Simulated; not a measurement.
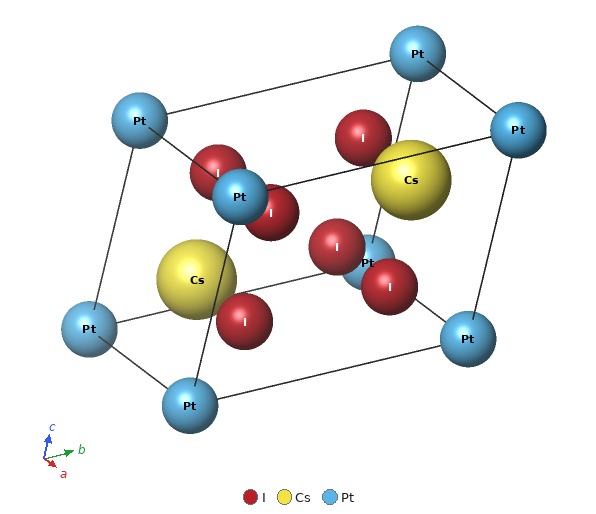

Spheres-only representation of a periodic structure, projected slightly off an axis. The edges of the simulation cell are marked.

```yaml
crystal:
  lattice:
    - [0.00000, 5.62610, 5.62610]
    - [5.62610, 0.00000, 5.62610]
    - [5.62610, 5.62610, 0.00000]
  atoms:
    - { symbol: I, position: [0.23920, 0.23920, 0.76080] }
    - { symbol: I, position: [0.76080, 0.76080, 0.23920] }
    - { symbol: I, position: [0.76080, 0.23920, 0.23920] }
    - { symbol: I, position: [0.23920, 0.76080, 0.76080] }
    - { symbol: I, position: [0.23920, 0.76080, 0.23920] }
    - { symbol: I, position: [0.76080, 0.23920, 0.76080] }
    - { symbol: Cs, position: [0.25000, 0.25000, 0.25000] }
    - { symbol: Cs, position: [0.75000, 0.75000, 0.75000] }
    - { symbol: Pt, position: [0.00000, 0.00000, 0.00000] }
```

The calculation used an electronic-structure code, DFT, PAW plane waves, PBE, with a kinetic-energy cutoff of 420 eV, a 5×5×5 mesh of k-points, Fermi-Dirac smearing of 0.1 eV, no spin polarisation.

How charged are the atoms, by the Bader scheme?

Cs +0.80 e; Pt +0.07 e; I -0.28 e.

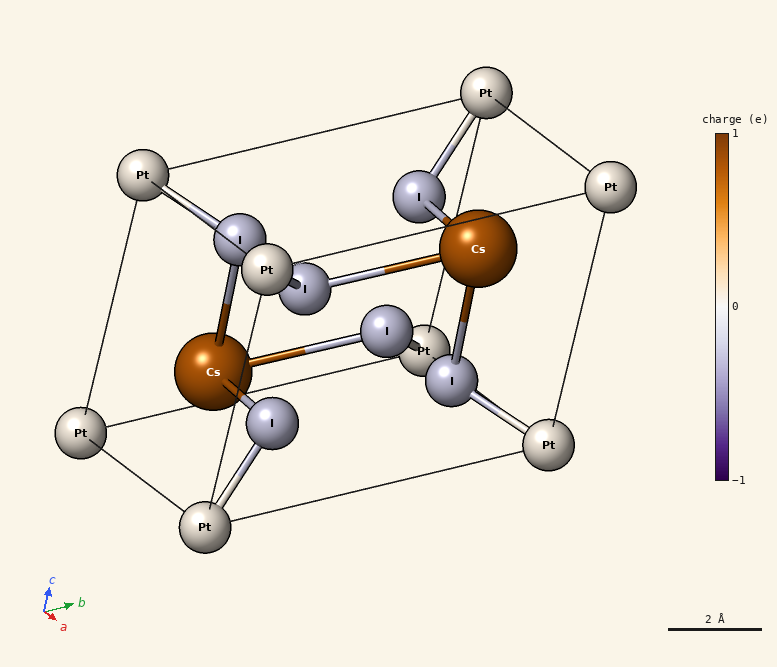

The atoms coloured by those charges.

About the cell: it is a structure as deposited in the Crystallography Open Database, scaled to 102.6 % of the listed volume, and it is unrelaxed. It went into a calculation with the program.

Cost: the run behind this (9 atoms in its input) took 2.2 min of wall time on one thread (processor not recorded). The program was a development build.
